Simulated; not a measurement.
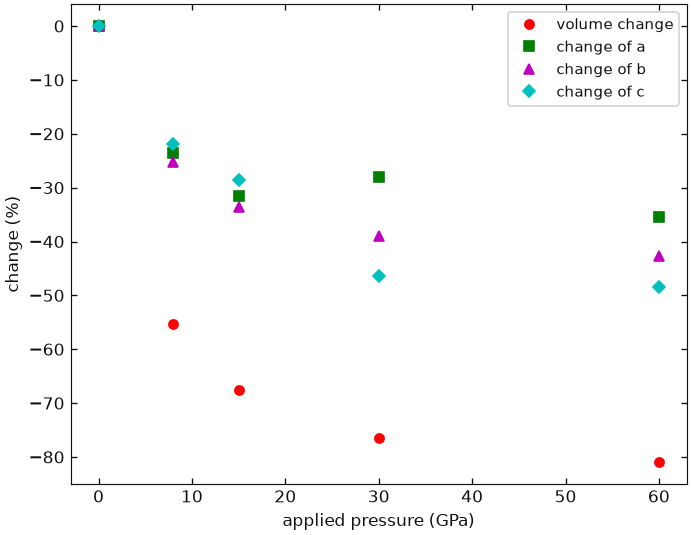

The picture above shows the volume change, change of a, change of b and change of c against applied pressure for Rb, space group Cmcm (No. 63).

Cell as given: a = 4.839 Å, b = 4.695 Å, c = 15.676 Å, α = 90.00°, β = 90.00°, γ = 90.00°; 4 atoms.

Computed with an electronic-structure code: volume, enthalpy and cell of a crystal along a series of hydrostatic pressures at zero temperature, keeping its symmetry; changes are against the given cell; the k mesh follows the cell and the gap; plane waves with PAW datasets, Γ-centred k mesh. Level: PBEsol, no spin polarisation.

| setting | value |
| --- | --- |
| wave cutoff | 420 eV |
| occupations | Gaussian |
| k mesh at zero pressure | 8×10×4 |
| smearing width at zero pressure | 0.1 eV |

The point at applied pressure 3 GPa is left out of the plot. What does the calculation give there?

```tsv
applied pressure (GPa)	volume change (%)	change of a (%)	change of b (%)	change of c (%)
3	-37.73	-14.43	-16.47	-12.89
```

Limits of the calculation: far from the equilibrium volume; structure snapped to symmetry.

Run times: 6 timed runs behind this (inputs of 4 atoms) needed 2.2 to 4.9 min of wall time each (median 3.4 min), on one thread of Arm Neoverse V1 or Intel Xeon Platinum 8259CL (Skylake/Cascade Lake). Of these: PBEsol cell relaxation, 3.9 min. The hosts were shared, so the times are rough. The program was a development build.
